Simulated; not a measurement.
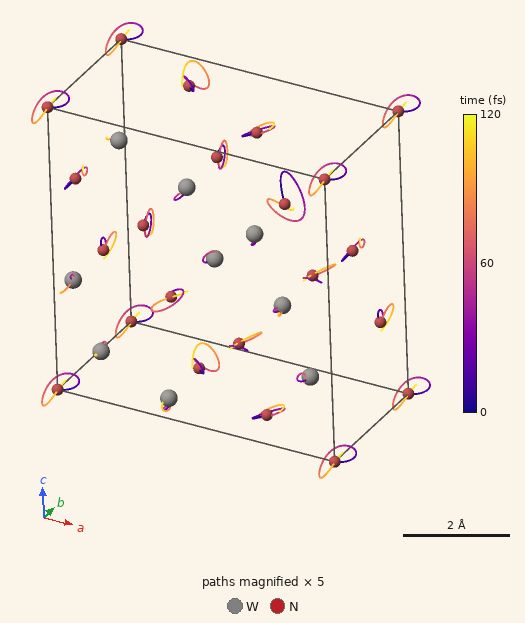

First-principles dynamics of an 18-atom cell of WN (set up in P-6m2), 120 fs long. Lines trace each atom's path, coloured by time; spheres stand at the starting positions. The excursions are magnified 5 times. Seen slightly off an axis in the simulation cell.

The calculation used an electronic-structure code, DFT PBE, scalar-relativistic, plane waves, PAW. Run with plane-wave cutoff 420 eV; k-point mesh 2 × 2 × 2; Fermi-Dirac smearing 0.05 eV; constant energy (NVE); velocities drawn for 200 K; time step 2 fs.

**What do the traces tell about the motion?**

Root-mean-square distances from the starting positions over the second half, with the common drift of all atoms taken out: N 0.06 Å, W 0.04 Å. The run lasts only 120 fs, too short to tell vibration from diffusion. Over the second half the temperature averages 122 K (spread ±7 K). The potential energy in the second half lies on average 9.5 meV per atom above the first frame. The mean pressure there is 5.0 GPa.

Limits of the set-up: the k-point mesh may be coarse for a cell with partly filled bands.

Run time: the PBE dynamics run behind this (18 atoms in its input) took 2 min of wall time on 4 threads of Arm Neoverse V1. Command: `dft run input.yaml --threads 4 --pin off --max-ram 5120MiB --backend cpu --events-out ev --progress --plain --runs-dir out`. The host was shared with other jobs. The program was a development build.
